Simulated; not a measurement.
Input file:

```
crystal:
  lattice:
    - [3.1334577141, 0.0, 0.0]
    - [-1.5667288571, 2.7136539821, 0.0]
    - [0.0, 0.0, 29.3146875005]
  atoms:
    - { symbol: S, position: [0.0, 0.0, 0.2899570394] }
    - { symbol: Mo, position: [0.6666666667, 0.3333333333, 0.3446358784] }
    - { symbol: S, position: [0.3333333333, 0.6666666667, 0.3993147174] }
    - { symbol: S, position: [0.6666666667, 0.3333333333, 0.4937580586] }
    - { symbol: Mo, position: [0.3333333333, 0.6666666667, 0.5485569681] }
    - { symbol: S, position: [0.0, 0.0, 0.6034033807] }
    - { symbol: C, position: [0.5, 1.0, 0.6381982254] }
    - { symbol: O, position: [0.5, 1.0, 0.6774277072] }
basis:
  ecutwfc: 420
kpoints:
  mp_grid: { grid: [9, 9, 1] }
hamiltonian:
  xc: pbe
  dispersion: d3bj
scf:
  occupations: { method: gaussian, width: 0.1 }
output:
  forces: true
  eigenvalues: true
  write_density: true
  write_potential: true
  elf: true
  volumetric_format: npy
relax:
  adjacent_minimum: "off"
  f_tol: 0.03
  max_steps: 70
  constraints: [{ sites: [0, 1, 2] }]
efield:
  axis: 3
  dipole_correction: true
  ramp_width: 0.04
```

Launched as:

```sh
dft run input.yaml --threads 2 --pin off --max-ram 5120MiB --backend cpu --events-out ev --progress --plain --runs-dir out
```

The fields are those of the run's last geometry, not of the input's.

Computed without spin polarisation.

Method: DFT PBE+D3(BJ), scalar-relativistic, plane waves, PAW.

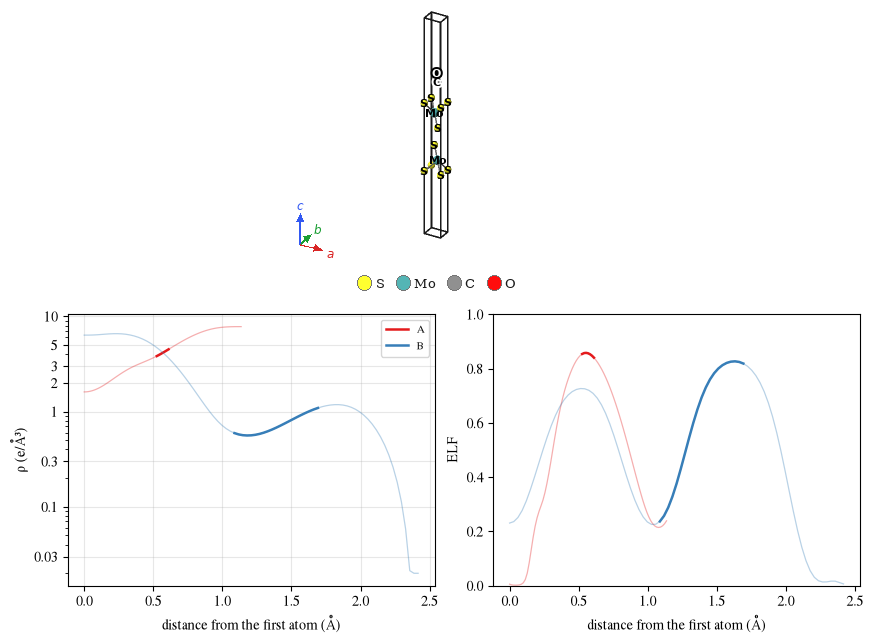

Mo$_{2}$CS$_{4}$O (slab). Valence electron density and electron localisation function along straight lines between neighbouring atoms. Thin, pale parts lie inside the atomic spheres. The structure is drawn too.

In a PAW calculation such maps are meaningful between the atoms, not at the nuclei.

Which curve belongs to which contact (C–O and Mo–S)? The first atom named is at distance zero.

Curve A: C–O (1.14 Å): ρ is about 4.1 e/Å³ halfway; the ELF peaks at about 0.85 between the atoms. Curve B: Mo–S (2.42 Å): ρ at the midpoint is about 0.56 e/Å³; the ELF peaks at about 0.85 in the valence shell of S, 0.8 Å from its nucleus, and is about 0.40 at the midpoint.

The PBE+D3(BJ) relaxation behind this (8 atoms in its input) took 5.3 min of wall time on 2 threads of Intel Xeon Platinum 8259CL (Skylake/Cascade Lake), with a peak memory of 0.8 GiB. The host was shared, and the program was a development build.
